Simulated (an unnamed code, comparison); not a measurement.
System: HfTe₃ (monoclinic ZrSe3-type), space group P2_1/m (No. 11).

Computed with the unnamed code: density functional and related methods for the ideal system with static nuclei, beside a published experiment.

measurement temperature 295 K.

The measurement: powder XRD, Rietveld refinement; single-phase polycrystalline, slowly cooled.

Settings: LDA: 420 eV, k mesh 6×10×4, own relaxed cell; PBE+D3(BJ): 420 eV, k mesh 6×10×4, own relaxed cell; PBE: 420 eV, k mesh 6×10×4, own relaxed cell; PBEsol: 420 eV, k mesh 6×10×4, own relaxed cell; r2SCAN: 500 eV, k mesh 6×10×4, own relaxed cell.

What does the calculation give for the cell angle beta by several levels of theory beside the measured value? The cases: LDA; PBE+D3(BJ); PBE; PBEsol; r2SCAN.

The measured value is 98.38 ± 0.08 °. Nearest: PBE+D3(BJ). From nearest to farthest: PBE+D3(BJ) 97.92 (−0.46); r2SCAN 97.80 (−0.58); LDA 97.72 (−0.66); PBEsol 97.55 (−0.83); PBE 95.85 (−2.53) (values in °). All levels lie below the measurement.

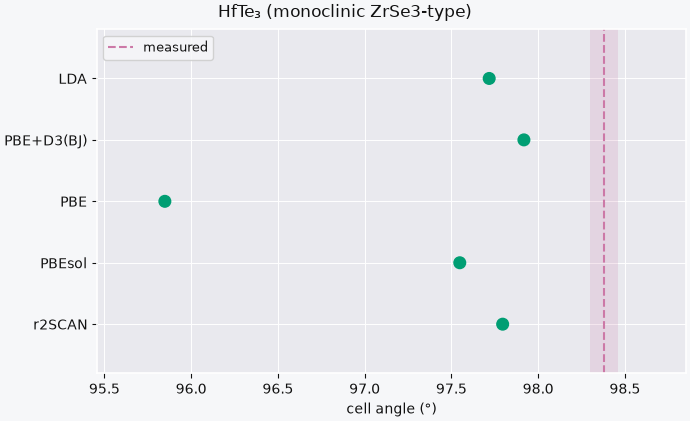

The band shows the stated uncertainty of the measurement.

Caveats: about the measurement and the calculation: same monoclinic angle in the same setting.

Notes kept with the whole set of runs made for this paper; some concern runs or levels that aren't shown here:
- The PBE+D3(BJ) cell is sensitive to the k mesh: b moves from 3.747 to 3.832 Å between the 4×6×2 mesh of the earlier, looser relaxation and the final 6×10×4 mesh; a still denser mesh was not tried.
- Cells, moduli and phonons were computed without spin-orbit coupling.

Wall times with 8 atoms in the input, where recorded: PBE+D3(BJ) single point, 7.2 s; PBE+D3(BJ) cell relaxation (2 runs), 88 s to 4 min each; PBEsol cell relaxation, 3.1 min; LDA cell relaxation, 3.2 min; r2SCAN cell relaxation, 5.5 min; PBE cell relaxation, 5.9 min. They ran on 4 threads of Intel Xeon Platinum 8488C (Sapphire Rapids). Each time covers all that its run computed. The hosts were shared with other jobs. The unnamed code was a development build.
